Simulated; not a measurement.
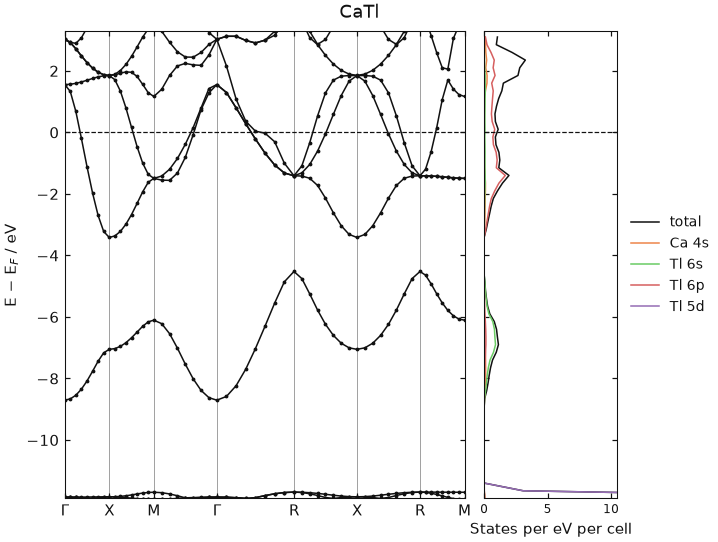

Band structure and density of states. Energies are counted from the Fermi level. The path runs straight from each named point to the next. The partial curves are projected on Löwdin-orthogonalised atomic shells; they sum to less than the total at higher energies, where shells without a projector contribute.

System: CaTl, space group Pm-3m, 2 atoms in the cell, a database entry, rescaled.

DFT with r2SCAN, PAW plane waves, no spin polarisation, 9×9×9 k mesh, 500 eV cutoff.

Metal, semiconductor or insulator?

A metal: 3 bands cross the Fermi level along this path.

Which levels at X lie nearest to the Fermi level?

At X the nearest levels lie 3.42 eV below and 1.85 eV above the Fermi level.

Where is the centre of the Tl 5d band?

Over the range shown, the centre of the Tl 5d weight lies 11.9 eV below the Fermi level, and the shell is essentially full.

What carries the states at the Fermi level?

By projected weight, the states within 0.3 eV of the Fermi level are Tl 6p almost alone; the projections cover about 85 % of the total there.

On which lines of the path do bands cross the Fermi level?

Bands cross the Fermi level on every line of the path.

Spin-orbit coupling is left out, which matters for Tl.

The run behind this (2 atoms in its input) took 8.9 s of wall time on one thread (processor not recorded). The program was a development build.
